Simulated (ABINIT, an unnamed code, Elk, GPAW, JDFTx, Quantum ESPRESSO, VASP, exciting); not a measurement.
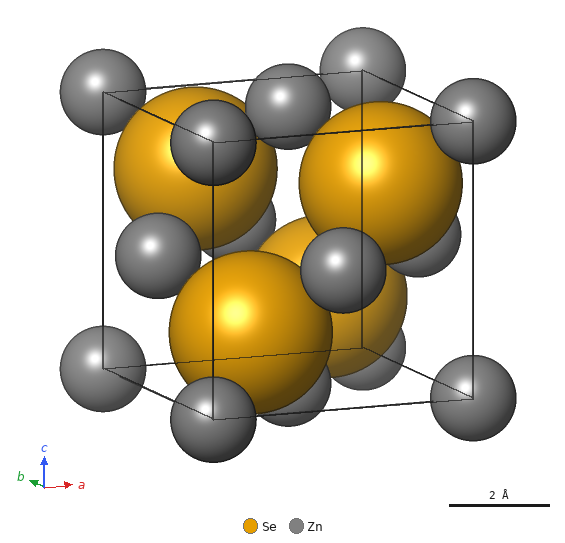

ZnSe, zinc blende type, space group F-43m (No. 216), a = 5.668 Å, b = 5.668 Å, c = 5.668 Å, α = 90.00°, β = 90.00°, γ = 90.00° (22.76 Å³/atom). The figure gives a space-filling picture of the atoms, viewed slightly off an axis. The frame is the conventional unit cell; atoms at its boundary are shown with their periodic copies. The cell is a structure as deposited in the Crystallography Open Database.

The cell was scaled uniformly, at fixed shape and fractional positions, in eight programs or potential sets. Alike in all runs: functional PBE; k mesh 8 × 8 × 8 on the run's cell of 2 atoms; occupations fermi-dirac, width 0.05 eV; no spin polarisation; no spin-orbit coupling.

Energies from JDFTx (PseudoDojo 0.5 standard with smoothed tails):

| volume (Å³/atom) | E − E(lowest point) (meV/atom) |
| --- | --- |
| 21.391 | 41.74 |
| 21.846 | 24.97 |
| 22.301 | 12.84 |
| 22.757 | 4.94 |
| 23.212 | 0.78 |
| 23.667 | 0.00 |
| 24.122 | 2.25 |

**Fit a third-order Birch-Murnaghan equation of state to these points.**

V0 = 23.55 Å³/atom (a0 = 5.733 Å), B0 = 56.7 GPa and B0′ = 4.6. V0 lies 3.5 % above the volume of the cell as given.

The same fit in all programs:

| program | V0 (Å³/atom) | a0 (Å) | B0 (GPa) | B0′ |
| --- | --- | --- | --- | --- |
| JDFTx (PseudoDojo 0.5 standard with smoothed tails) | 23.55 | 5.733 | 56.7 | 4.6 |
| exciting (all-electron) | 23.59 | 5.736 | 55.8 | 4.7 |
| Elk (all-electron) | 23.56 | 5.734 | 56.6 | 4.5 |
| Quantum ESPRESSO (SSSP 1.3 efficiency) | 23.59 | 5.736 | 56.7 | 4.5 |
| unnamed code (unnamed-code PAW soft_1) | ? | ? | ? | ? |
| ABINIT (JTH PAW PBE v2.0) | 23.55 | 5.733 | 57.5 | 4.4 |
| VASP (PBE potentials, release 64 Se, Zn) | 23.64 | 5.740 | 56.9 | 4.4 |
| GPAW (PAW data 1.2.1) | 23.55 | 5.732 | 57.3 | 4.5 |

**Estimate the row of the unnamed code (unnamed-code PAW soft_1).**

V0 = 23.55 Å³/atom, a0 = 5.733 Å, B0 = 56.8 GPa and B0′ = 4.5. The other rows span 23.55 to 23.64 Å³/atom and 55.8 to 57.5 GPa.

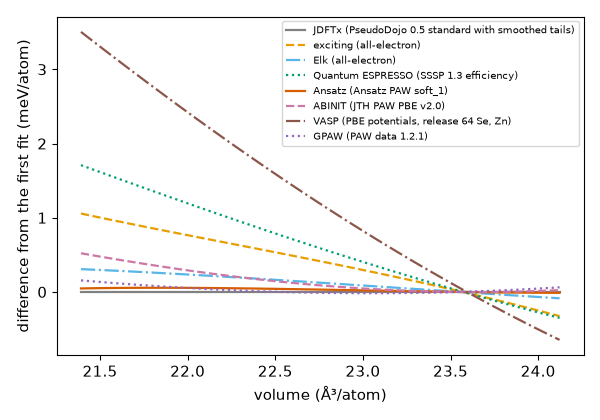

Each fitted curve, counted from its own minimum, less that of JDFTx (PseudoDojo 0.5 standard with smoothed tails). With one functional throughout, the spread comes from potentials, basis sets and numerical settings; B0′ is uncertain by a few tenths over so narrow a range.

Wall time of the runs with 2 atoms in the input: PBE equation of state in the unnamed code, 15 s on one thread. The hosts were shared, and the unnamed code was a development build. The version of Quantum ESPRESSO was 7.5.
